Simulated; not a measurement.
**Geometry relaxation of W (part 1 of 3)**

System: W (slab, 16 atoms in the cell).
Method: DFT PBE+D3(BJ), scalar-relativistic, plane waves, PAW, no spin polarisation.

The structure derives from an entry of the Crystallography Open Database. The input holds or restrains some coordinates. Figures and captions count atoms from 1; the log counts them from 0 in places.

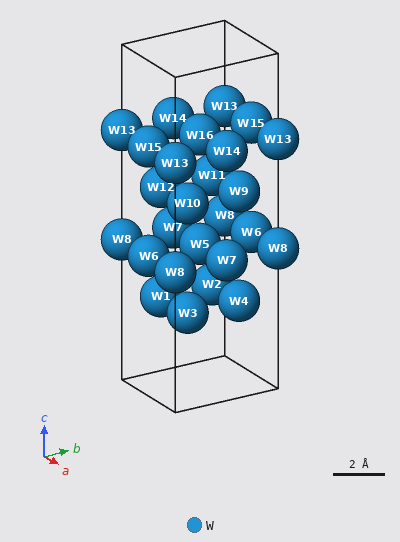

**Figure 1.** The structure as given in the input (spheres-only view of the cell of the calculation, with the vacuum cut short, seen slightly off an axis; atoms are numbered from 1 in the order of the input). An atom can appear more than once, as a periodic image.

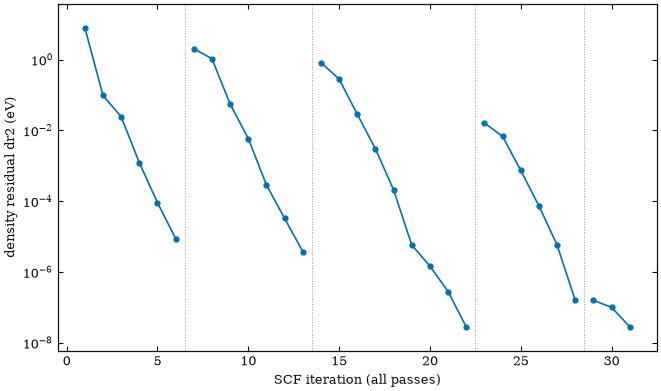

**Figure 2.** Convergence of the self-consistent field: density residual dr2 against the SCF iteration. The dotted lines part the SCF passes of the relaxation: geometry steps, rejected trials and re-solves on a re-selected basis. The 5 passes take 3 to 9 iterations each, 31 in all.

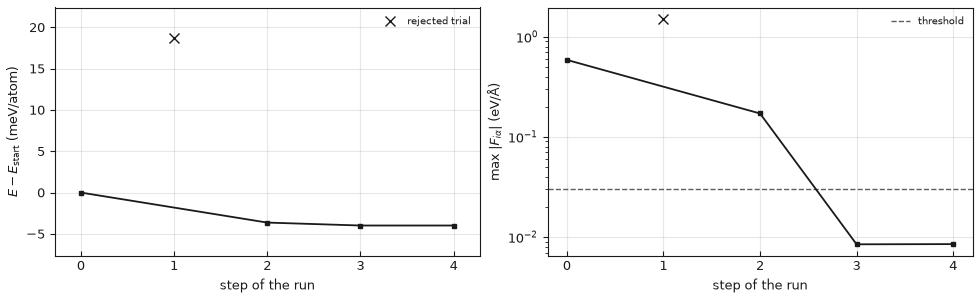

**Figure 3.** Progress of the restrained relaxation, step by step (the first geometry is step 0 here and step 1 in the log).

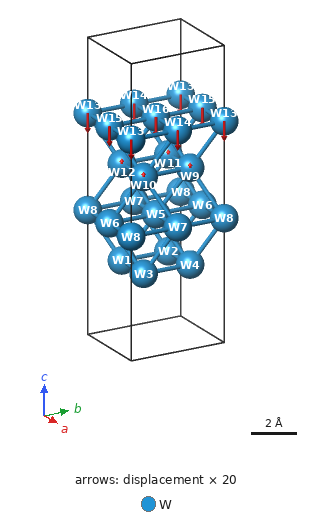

**Figure 4.** The starting structure with the displacements as red arrows, magnified 20 times (ball-and-stick view of the cell of the calculation, with the vacuum cut short, seen slightly off an axis). After 4 geometry steps the energy has fallen by 4.0 meV per atom. The largest force component left free by the constraints goes from 0.59 to 0.0085 eV/Å. The line search rejected the trial step at point 1 (counted from 0) and went back. The largest moves, 0.047 Å, are those of W13, W14, W15 and W16. The cell doesn't change. Among the contacts that change: W10–W14 2.736 → 2.688 Å, W5–W12 2.736 → 2.746 Å. (Atoms are counted from 1 in the order of the input.)

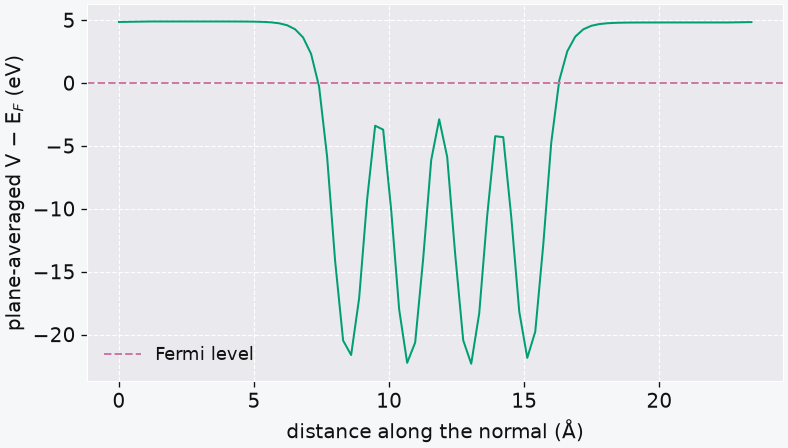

**Figure 5.** Plane average of the electrostatic potential energy of an electron across the cell, from the Fermi level. The vacuum level lies 4.82 eV above the Fermi level on the upper side and 4.90 eV on the lower.

The input that produced these results follows, with the program's output.

Input:
```yaml
crystal:
  lattice:
    - [5.4723966476, 0.0, 0.0]
    - [-1.8241322159, 5.1594250385, 0.0]
    - [0.0, 0.0, 23.7022897284]
  atoms:
    - { symbol: W, position: [0.25, 0.25, 0.3586151421] }
    - { symbol: W, position: [0.25, 0.75, 0.3586151421] }
    - { symbol: W, position: [0.75, 0.25, 0.3586151421] }
    - { symbol: W, position: [0.75, 0.75, 0.3586151421] }
    - { symbol: W, position: [0.5, 0.5, 0.452871714] }
    - { symbol: W, position: [0.5, 0.0, 0.452871714] }
    - { symbol: W, position: [0.0, 0.5, 0.452871714] }
    - { symbol: W, position: [0.0, 0.0, 0.452871714] }
    - { symbol: W, position: [0.75, 0.75, 0.547128286] }
    - { symbol: W, position: [0.75, 0.25, 0.547128286] }
    - { symbol: W, position: [0.25, 0.75, 0.547128286] }
    - { symbol: W, position: [0.25, 0.25, 0.547128286] }
    - { symbol: W, position: [0.0, 0.0, 0.6413848579] }
    - { symbol: W, position: [0.0, 0.5, 0.6413848579] }
    - { symbol: W, position: [0.5, 0.0, 0.6413848579] }
    - { symbol: W, position: [0.5, 0.5, 0.6413848579] }
basis:
  ecutwfc: 420
kpoints:
  mp_grid: { grid: [6, 6, 1] }
hamiltonian:
  xc: pbe
  dispersion: d3bj
scf:
  occupations: { method: gaussian, width: 0.1 }
output:
  forces: true
  eigenvalues: true
relax:
  adjacent_minimum: "off"
  f_tol: 0.03
  max_steps: 70
  constraints: [{ sites: [0, 1, 2, 3, 4, 5, 6, 7] }]
efield:
  axis: 3
  dipole_correction: true
```

Launch command:
```bash
dft run input.yaml --threads 4 --pin off --max-ram 10240MiB --backend cpu --events-out ev --progress --plain --runs-dir out
```

Output:
```
Engine: dft, x86_64-unknown-linux-gnu
Pseudopotentials: kind: paw
Pseudopotential: W, paw, valence charge 14, recommended cutoff 420 eV (normal), W.paw
Functional definition: PBE
  parameter kappa = 0.804
  parameter beta = 0.06672455060314922
  exchange = pbe_x(kappa = kappa, mu = beta*pi^2/3)
  correlation = pbe_c(beta = beta)
Crystal: 16 atoms, lattice volume = 669.220 Å³
Basis set: ecut = 420 eV, 13103 PW (Γ), exchange–correlation on 80×80×320 points (8 copies of the dense FFT grid, shifted against one another)
Bands: 135, of which v1, the nominal top of the filled ones, is band 112 counted from 1 (111 counted from 0)
Symmetry: 16 space group operations
k-points: 13 of 36
Non-local potential: W, projectors of the file, l = 0: 3, l = 1: 2, l = 2: 2, l = 3: 1
PAW form: soft (Blöchl's): semilocal exchange-correlation on the pseudo side does not see the compensation charge
PAW one-centre angular grid: W, 590 points (default); XC on 64 Gauss nodes
Initial density: superposition of atomic densities (neutral atoms: chi_scale 0, normalization atom), corrected by the library's trained network
Initial wavefunctions: pseudopotential atomic-orbital guess
Functional: x = pbe(κ = 0.804, μ = 0.2195149727645171), c = pbe(β = 0.06672455060314922)
SCF iter   1: F=—  HF=-166153.967753 eV  |F-HF|=—  |Δ(HF+E_count)|=         —  Δρ=1.00e-2  dr2=8.04e0  ethr=1.77e-3  p=0.000 e·Å  D=1.77e-13 V/Å  ΔV_dip=-0.00 eV  dr2_dipole=4.96e-9  V_vac-E_F(+/−)=5.04/5.04 eV  ⟨swp⟩=9.4  Hψ=8877  notcnv=0
efield: sawtooth ramp at fractional position 0.9500 (placed from the atoms, in the widest stretch of the axis that holds none; the zero of the levels goes with the place), width 0.1000; the density the first Hamiltonian is built on has a dipole p = 0.000 e·Å; the dipole correction subtracts the counter field D = 1.77e-13 V/Å, which shifts the + side's vacuum level by -0.00 eV against the − side's; the planar-averaged density in the ramp window peaks in size at 3.0e-5 e/Å³
preconditioner: auto → LDOS  [metal: Δε(μ)=0.044 eV  Ē_g=4.589 eV  σ=0.100 eV  W_gap=0.24  n_scr=120 (ndim 8)  ℏωp=14.1 eV  f_vac=0.544  D(μ)=15.16/eV (n_scr^D=94)  β→1.0]
SCF iter   2: F=—  HF=-166153.597911 eV  |F-HF|=—  |Δ(HF+E_count)|=   3.70e-1  Δρ=2.72e-3  dr2=9.75e-2  ethr=1.77e-3  p=0.000 e·Å  D=9.87e-7 V/Å  ΔV_dip=-0.00 eV  dr2_dipole=7.79e-11  V_vac-E_F(+/−)=4.92/4.92 eV  ⟨swp⟩=2.4  Hψ=2136  notcnv=0  defer=119
SCF iter   3: F=—  HF=-166153.598342 eV  |F-HF|=—  |Δ(HF+E_count)|=   4.31e-4  Δρ=8.82e-4  dr2=2.45e-2  ethr=4.35e-5  p=0.000 e·Å  D=5.11e-8 V/Å  ΔV_dip=-0.00 eV  dr2_dipole=4.15e-9  V_vac-E_F(+/−)=4.89/4.89 eV  ⟨swp⟩=3.8  Hψ=3697  notcnv=0  defer=166
SCF iter   4: F=—  HF=-166153.597035 eV  |F-HF|=—  |Δ(HF+E_count)|=   1.31e-3  Δρ=2.25e-4  dr2=1.23e-3  ethr=1.10e-5  p=-0.000 e·Å  D=-2.54e-7 V/Å  ΔV_dip=0.00 eV  dr2_dipole=2.58e-9  V_vac-E_F(+/−)=4.89/4.89 eV  ⟨swp⟩=2.0  Hψ=2133  notcnv=0  defer=166
SCF iter   5: F=—  HF=-166153.597137 eV  |F-HF|=—  |Δ(HF+E_count)|=   1.02e-4  Δρ=7.88e-5  dr2=9.11e-5  ethr=5.48e-7  p=0.000 e·Å  D=6.08e-8 V/Å  ΔV_dip=-0.00 eV  dr2_dipole=7.81e-10  V_vac-E_F(+/−)=4.88/4.88 eV  ⟨swp⟩=3.8  Hψ=3545  notcnv=0  defer=140
SCF iter   6: F=-166153.597151 eV  HF=-166153.597150 eV  |F-HF|=9.38e-7  |Δ(HF+E_count)|=   1.32e-5  Δρ=2.20e-5  dr2=8.82e-6  ethr=1.00e-8  p=0.000 e·Å  D=6.25e-8 V/Å  ΔV_dip=-0.00 eV  dr2_dipole=1.35e-10  V_vac-E_F(+/−)=4.88/4.88 eV  ⟨swp⟩=15.4  Hψ=9648  notcnv=0
SCF 1 converged in 6 iterations: F = -166153.597151 eV  dr2 = 8.82e-6
  greatest PAW one-centre occupation: 1.000 electrons in one spin orbital (limit 2), on the W atom at site 3 (counted from 0), in its partial waves of l = 0
relax step   1: F+E_penalty+E_count = -166153.59715080 eV  Δ(F+E_penalty+E_count) = +0.000e0 eV  max|allowed force component| = 5.880e-1 eV/Å  Δτ_max = 0.0000 Å  (6 SCF iters, dr2 threshold 2.25e-5 eV, accepted)
Initial density: handed on by an earlier stage of this run
Initial wavefunctions: those handed on with the density
iter 1 solved again at ethr=8.92e-4 eV; its pass at ethr=3.10e-3 eV (dr2=2.00e0 eV) is discarded
SCF iter   1: F=—  HF=-166153.547561 eV  |F-HF|=—  |Δ(HF+E_count)|=         —  Δρ=9.59e-3  dr2=2.05e0  ethr=8.92e-4  p=0.000 e·Å  D=4.99e-7 V/Å  ΔV_dip=-0.00 eV  dr2_dipole=2.16e-2  V_vac-E_F(+/−)=4.90/4.90 eV  ⟨swp⟩=2.0  Hψ=6485  notcnv=0  defer=100
efield: sawtooth ramp at fractional position 0.9500 (handed on by an earlier solve), width 0.1000; the density the first Hamiltonian is built on has a dipole p = 0.000 e·Å; the dipole correction subtracts the counter field D = 4.99e-7 V/Å, which shifts the + side's vacuum level by -0.00 eV against the − side's; the planar-averaged density in the ramp window peaks in size at 2.1e-6 e/Å³
preconditioner: auto → LDOS  [metal: Δε(μ)=0.006 eV  Ē_g=4.685 eV  σ=0.100 eV  W_gap=0.03  n_scr=120 (ndim 8)  ℏωp=14.1 eV  f_vac=0.552  D(μ)=13.89/eV (n_scr^D=80)  β→1.0]
SCF iter   2: F=—  HF=-166153.437404 eV  |F-HF|=—  |Δ(HF+E_count)|=   1.10e-1  Δρ=5.99e-3  dr2=1.06e0  ethr=8.92e-4  p=0.044 e·Å  D=1.19e-2 V/Å  ΔV_dip=-0.28 eV  dr2_dipole=5.31e-2  V_vac-E_F(+/−)=4.65/4.93 eV  ⟨swp⟩=3.2  Hψ=3085  notcnv=0  defer=100
SCF iter   3: F=—  HF=-166153.306073 eV  |F-HF|=—  |Δ(HF+E_count)|=   1.31e-1  Δρ=1.60e-3  dr2=5.58e-2  ethr=4.74e-4  p=0.031 e·Å  D=8.36e-3 V/Å  ΔV_dip=-0.20 eV  dr2_dipole=5.48e-3  V_vac-E_F(+/−)=4.73/4.93 eV  ⟨swp⟩=2.0  Hψ=2725  notcnv=0  defer=133
SCF iter   4: F=—  HF=-166153.296349 eV  |F-HF|=—  |Δ(HF+E_count)|=   9.72e-3  Δρ=5.37e-4  dr2=5.90e-3  ethr=2.49e-5  p=0.037 e·Å  D=9.92e-3 V/Å  ΔV_dip=-0.24 eV  dr2_dipole=3.80e-4  V_vac-E_F(+/−)=4.69/4.93 eV  ⟨swp⟩=3.0  Hψ=3253  notcnv=0  defer=159
SCF iter   5: F=—  HF=-166153.296812 eV  |F-HF|=—  |Δ(HF+E_count)|=   4.63e-4  Δρ=1.86e-4  dr2=2.89e-4  ethr=2.63e-6  p=0.039 e·Å  D=1.05e-2 V/Å  ΔV_dip=-0.25 eV  dr2_dipole=1.26e-5  V_vac-E_F(+/−)=4.68/4.93 eV  ⟨swp⟩=2.2  Hψ=2268  notcnv=0  defer=159
SCF iter   6: F=—  HF=-166153.297001 eV  |F-HF|=—  |Δ(HF+E_count)|=   1.88e-4  Δρ=6.54e-5  dr2=3.28e-5  ethr=1.29e-7  p=0.039 e·Å  D=1.06e-2 V/Å  ΔV_dip=-0.25 eV  dr2_dipole=1.24e-7  V_vac-E_F(+/−)=4.68/4.93 eV  ⟨swp⟩=2.7  Hψ=2825  notcnv=0  defer=161
SCF iter   7: F=-166153.297046 eV  HF=-166153.297043 eV  |F-HF|=2.34e-6  |Δ(HF+E_count)|=   4.28e-5  Δρ=2.02e-5  dr2=3.79e-6  ethr=9.65e-9  p=0.040 e·Å  D=1.07e-2 V/Å  ΔV_dip=-0.25 eV  dr2_dipole=2.40e-8  V_vac-E_F(+/−)=4.68/4.93 eV  ⟨swp⟩=15.8  Hψ=9072  notcnv=0
SCF 2 converged in 7 iterations: F = -166153.297046 eV  dr2 = 3.79e-6
relax step   2: F+E_penalty+E_count = -166153.29704567 eV  Δ(F+E_penalty+E_count) = +3.001e-1 eV  max|allowed force component| = 1.514e0 eV/Å  Δτ_max = 0.1580 Å  (7 SCF iters, dr2 threshold 2.16e-5 eV, rejected (line search))
iter 1 solved again at ethr=3.86e-4 eV; its pass at ethr=3.10e-3 eV (dr2=8.65e-1 eV) is discarded
SCF iter   1: F=—  HF=-166153.752056 eV  |F-HF|=—  |Δ(HF+E_count)|=         —  Δρ=5.99e-3  dr2=8.27e-1  ethr=3.86e-4  p=0.040 e·Å  D=1.07e-2 V/Å  ΔV_dip=-0.25 eV  dr2_dipole=2.78e-2  V_vac-E_F(+/−)=4.67/4.93 eV  ⟨swp⟩=2.0  Hψ=5763  notcnv=0  defer=137
efield: sawtooth ramp at fractional position 0.9500 (handed on by an earlier solve), width 0.1000; the density the first Hamiltonian is built on has a dipole p = 0.040 e·Å; the dipole correction subtracts the counter field D = 1.07e-2 V/Å, which shifts the + side's vacuum level by -0.25 eV against the − side's; the planar-averaged density in the ramp window peaks in size at 2.9e-6 e/Å³
preconditioner: auto → LDOS  [metal: Δε(μ)=0.035 eV  Ē_g=4.584 eV  σ=0.100 eV  W_gap=0.20  n_scr=120 (ndim 8)  ℏωp=14.1 eV  f_vac=0.544  D(μ)=15.77/eV (n_scr^D=98)  β→1.0]
SCF iter   2: F=—  HF=-166153.695397 eV  |F-HF|=—  |Δ(HF+E_count)|=   5.67e-2  Δρ=3.39e-3  dr2=2.83e-1  ethr=3.69e-4  p=0.013 e·Å  D=3.57e-3 V/Å  ΔV_dip=-0.08 eV  dr2_dipole=6.56e-3  V_vac-E_F(+/−)=4.82/4.90 eV  ⟨swp⟩=3.2  Hψ=2858  notcnv=0  defer=137
SCF iter   3: F=—  HF=-166153.659748 eV  |F-HF|=—  |Δ(HF+E_count)|=   3.56e-2  Δρ=1.03e-3  dr2=2.87e-2  ethr=1.26e-4  p=0.021 e·Å  D=5.68e-3 V/Å  ΔV_dip=-0.13 eV  dr2_dipole=4.51e-3  V_vac-E_F(+/−)=4.77/4.90 eV  ⟨swp⟩=2.5  Hψ=2769  notcnv=0  defer=139
SCF iter   4: F=—  HF=-166153.654794 eV  |F-HF|=—  |Δ(HF+E_count)|=   4.95e-3  Δρ=2.84e-4  dr2=3.03e-3  ethr=1.28e-5  p=0.017 e·Å  D=4.70e-3 V/Å  ΔV_dip=-0.11 eV  dr2_dipole=9.79e-4  V_vac-E_F(+/−)=4.79/4.90 eV  ⟨swp⟩=3.0  Hψ=3001  notcnv=0  defer=141
SCF iter   5: F=—  HF=-166153.655015 eV  |F-HF|=—  |Δ(HF+E_count)|=   2.21e-4  Δρ=1.02e-4  dr2=2.09e-4  ethr=1.35e-6  p=0.016 e·Å  D=4.26e-3 V/Å  ΔV_dip=-0.10 eV  dr2_dipole=2.17e-5  V_vac-E_F(+/−)=4.80/4.90 eV  ⟨swp⟩=2.0  Hψ=2365  notcnv=0  defer=141
SCF iter   6: F=—  HF=-166153.655032 eV  |F-HF|=—  |Δ(HF+E_count)|=   1.71e-5  Δρ=3.46e-5  dr2=5.83e-6  ethr=9.32e-8  p=0.016 e·Å  D=4.27e-3 V/Å  ΔV_dip=-0.10 eV  dr2_dipole=1.81e-7  V_vac-E_F(+/−)=4.80/4.90 eV  ⟨swp⟩=2.5  Hψ=2476  notcnv=0  defer=141
SCF iter   7: F=—  HF=-166153.655272 eV  |F-HF|=—  |Δ(HF+E_count)|=   2.40e-4  Δρ=1.48e-5  dr2=1.47e-6  ethr=2.60e-9  p=0.016 e·Å  D=4.25e-3 V/Å  ΔV_dip=-0.10 eV  dr2_dipole=1.89e-9  V_vac-E_F(+/−)=4.80/4.90 eV  ⟨swp⟩=3.1  Hψ=3402  notcnv=0  defer=166
SCF iter   8: F=—  HF=-166153.655275 eV  |F-HF|=—  |Δ(HF+E_count)|=   2.43e-6  Δρ=4.40e-6  dr2=2.81e-7  ethr=6.56e-10  p=0.016 e·Å  D=4.26e-3 V/Å  ΔV_dip=-0.10 eV  dr2_dipole=1.00e-7  V_vac-E_F(+/−)=4.80/4.90 eV  ⟨swp⟩=2.4  Hψ=2357  notcnv=0  defer=166
SCF iter   9: F=-166153.655275 eV  HF=-166153.655275 eV  |F-HF|=3.32e-9  |Δ(HF+E_count)|=   2.85e-7  Δρ=1.38e-6  dr2=2.81e-8  ethr=4.46e-11  p=0.016 e·Å  D=4.26e-3 V/Å  ΔV_dip=-0.10 eV  dr2_dipole=5.72e-9  V_vac-E_F(+/−)=4.80/4.90 eV  ⟨swp⟩=15.3  Hψ=8892  notcnv=0
SCF 3 converged in 9 iterations: F = -166153.655275 eV  dr2 = 2.81e-8
relax step   3: F+E_penalty+E_count = -166153.65527485 eV  Δ(F+E_penalty+E_count) = -5.812e-2 eV  max|allowed force component| = 1.714e-1 eV/Å  Δτ_max = 0.0618 Å  (9 SCF iters, accepted)
SCF iter   1: F=—  HF=-166153.662684 eV  |F-HF|=—  |Δ(HF+E_count)|=         —  Δρ=8.45e-4  dr2=1.64e-2  ethr=8.11e-5  p=0.016 e·Å  D=4.26e-3 V/Å  ΔV_dip=-0.10 eV  dr2_dipole=4.53e-4  V_vac-E_F(+/−)=4.80/4.90 eV  ⟨swp⟩=2.4  Hψ=2848  notcnv=0  defer=70
efield: sawtooth ramp at fractional position 0.9500 (handed on by an earlier solve), width 0.1000; the density the first Hamiltonian is built on has a dipole p = 0.016 e·Å; the dipole correction subtracts the counter field D = 4.26e-3 V/Å, which shifts the + side's vacuum level by -0.10 eV against the − side's; the planar-averaged density in the ramp window peaks in size at 2.5e-6 e/Å³
preconditioner: auto → LDOS  [metal: Δε(μ)=0.003 eV  Ē_g=4.582 eV  σ=0.100 eV  W_gap=0.02  n_scr=120 (ndim 8)  ℏωp=14.1 eV  f_vac=0.544  D(μ)=16.30/eV (n_scr^D=98)  β→1.0]
SCF iter   2: F=—  HF=-166153.661462 eV  |F-HF|=—  |Δ(HF+E_count)|=   1.22e-3  Δρ=4.90e-4  dr2=6.77e-3  ethr=7.32e-6  p=0.012 e·Å  D=3.23e-3 V/Å  ΔV_dip=-0.08 eV  dr2_dipole=3.19e-4  V_vac-E_F(+/−)=4.82/4.90 eV  ⟨swp⟩=3.0  Hψ=2774  notcnv=0  defer=71
SCF iter   3: F=—  HF=-166153.660769 eV  |F-HF|=—  |Δ(HF+E_count)|=   6.94e-4  Δρ=1.55e-4  dr2=7.45e-4  ethr=3.02e-6  p=0.013 e·Å  D=3.52e-3 V/Å  ΔV_dip=-0.08 eV  dr2_dipole=1.53e-4  V_vac-E_F(+/−)=4.81/4.90 eV  ⟨swp⟩=3.0  Hψ=2931  notcnv=0  defer=71
SCF iter   4: F=—  HF=-166153.660929 eV  |F-HF|=—  |Δ(HF+E_count)|=   1.60e-4  Δρ=4.28e-5  dr2=7.44e-5  ethr=3.33e-7  p=0.012 e·Å  D=3.38e-3 V/Å  ΔV_dip=-0.08 eV  dr2_dipole=2.70e-5  V_vac-E_F(+/−)=4.82/4.90 eV  ⟨swp⟩=2.8  Hψ=2649  notcnv=0  defer=71
SCF iter   5: F=—  HF=-166153.660937 eV  |F-HF|=—  |Δ(HF+E_count)|=   8.72e-6  Δρ=1.62e-5  dr2=5.82e-6  ethr=3.32e-8  p=0.012 e·Å  D=3.33e-3 V/Å  ΔV_dip=-0.08 eV  dr2_dipole=1.90e-7  V_vac-E_F(+/−)=4.82/4.90 eV  ⟨swp⟩=2.1  Hψ=2388  notcnv=0  defer=71
SCF iter   6: F=-166153.660938 eV  HF=-166153.660938 eV  |F-HF|=4.30e-7  |Δ(HF+E_count)|=   6.36e-7  Δρ=5.65e-6  dr2=1.59e-7  ethr=8.20e-10  p=0.012 e·Å  D=3.34e-3 V/Å  ΔV_dip=-0.08 eV  dr2_dipole=2.34e-9  V_vac-E_F(+/−)=4.82/4.90 eV  ⟨swp⟩=13.2  Hψ=8656  notcnv=0
SCF 4 converged in 6 iterations: F = -166153.660938 eV  dr2 = 1.59e-7
relax step   4: F+E_penalty+E_count = -166153.66093845 eV  Δ(F+E_penalty+E_count) = -5.664e-3 eV  max|allowed force component| = 8.455e-3 eV/Å  Δτ_max = 0.0144 Å  (6 SCF iters, dr2 threshold 1.84e-6 eV, accepted)
iter 1 solved again at ethr=7.14e-11 eV; its pass at ethr=3.10e-3 eV (dr2=1.60e-7 eV) is discarded
```

A run of the PBE+D3(BJ) relaxation behind this (16 atoms in its input) took 2.2 min of wall time on 4 threads of Intel Xeon Platinum 8375C (Ice Lake), with a peak memory of 2.3 GiB. The host was shared, so the time is rough. The program was a development build.
